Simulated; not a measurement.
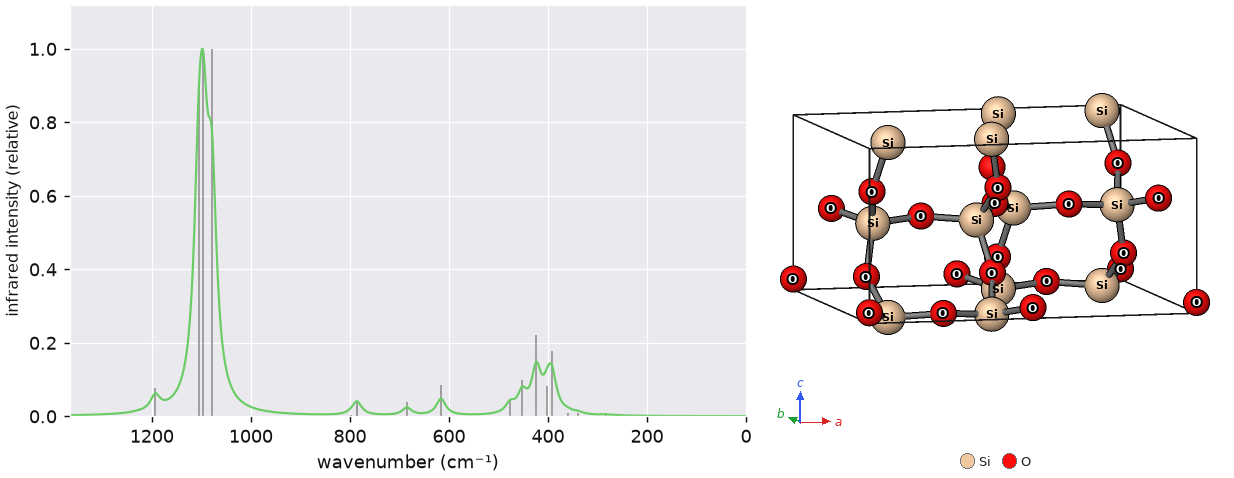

The figure shows the infrared spectrum of the zone-centre phonons for SiO₂, space group Ima2 (No. 46). Lines are broadened by Lorentzians of 23 cm⁻¹ full width; the spectrum is scaled to its strongest line. These are zero-field (TO) frequencies; inactive modes don't show. The conventional cell is drawn beside the plot.

Structure:
```xyz
12
Lattice="-4.8916 4.2679 2.5451 4.8916 -4.2679 2.5451 4.8916 4.2679 -2.5451" Properties=species:S:1:pos:R:3 pbc="T T T"
Si   -0.8947    2.9824    2.5433
Si    5.7863    1.2855   -0.0018
Si    0.8947    7.2503   -0.0018
Si    3.9969   -2.9824    2.5433
O    -0.5615    1.8246    1.4754
O     5.4532    2.4433   -1.0697
O     5.4532    1.8246    1.4754
O     4.3301   -1.8246    1.4754
O    -2.4458    3.3976    2.4282
O     7.3374    0.8702   -0.1168
O     0.0000    4.2679    2.2323
O     0.0000    0.0000    4.7774
```

Method: infrared-active and silent optical phonons at the zone centre of an insulator with atoms at rest in the given cell, intensity summed over the level, zero macroscopic field, imaginary frequencies are negative; PAW. Level: LDA, no spin polarisation.

| setting | value |
| --- | --- |
| wave cutoff | 420 eV |
| k mesh | 6×6×6 |
| occupations | fixed |
| pressure | 0 GPa |

> Which are the strongest infrared lines?

The strongest infrared line is at 1078.7 cm⁻¹, followed by 1095.9 (99 % of it), 1105.3 (90 % of it) and 423.4 (22 % of it).

The LDA phonon run behind this took 5.7 min of wall time on 4 threads of Intel Xeon 6975P-C (Granite Rapids), with a peak memory of 4 GiB. The command was `dft run input.yaml --threads 4 --pin off --max-ram 12288MiB --backend cpu --events-out ev --progress --plain --runs-dir out`. The host was shared with other jobs. The program was a development build.
